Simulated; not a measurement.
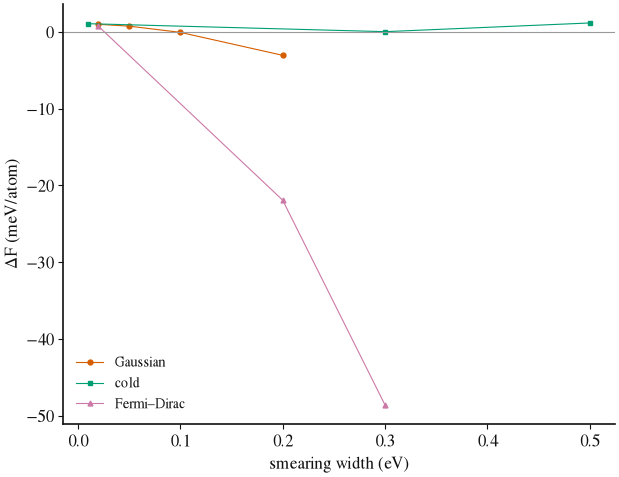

Free energy against smearing width for several smearing schemes.
System: LiCd (Fd-3m, 4 atoms in the cell).
Method: DFT PBE, scalar-relativistic, plane waves, PAW; cutoff 420 eV, 12×12×12 k-mesh.
ΔF is counted from the tetrahedron result.

Q: How far does each scheme shift the free energy at its largest width?

A: Gaussian smearing: −3 meV/atom at 0.2 eV. Cold smearing: 1.2 meV/atom at 0.5 eV. Fermi–Dirac smearing: −49 meV/atom at 0.3 eV. Plain smearing lowers the free energy by a term of second order in the width; Methfessel–Paxton and cold smearing are built to cancel that term.

Time and hardware: 11 timed runs behind this (PBE single point; inputs of 4 atoms) took 3.5 to 4.3 s of wall time each (median 3.6 s), on 2 threads (processor not recorded). The program was a development build.
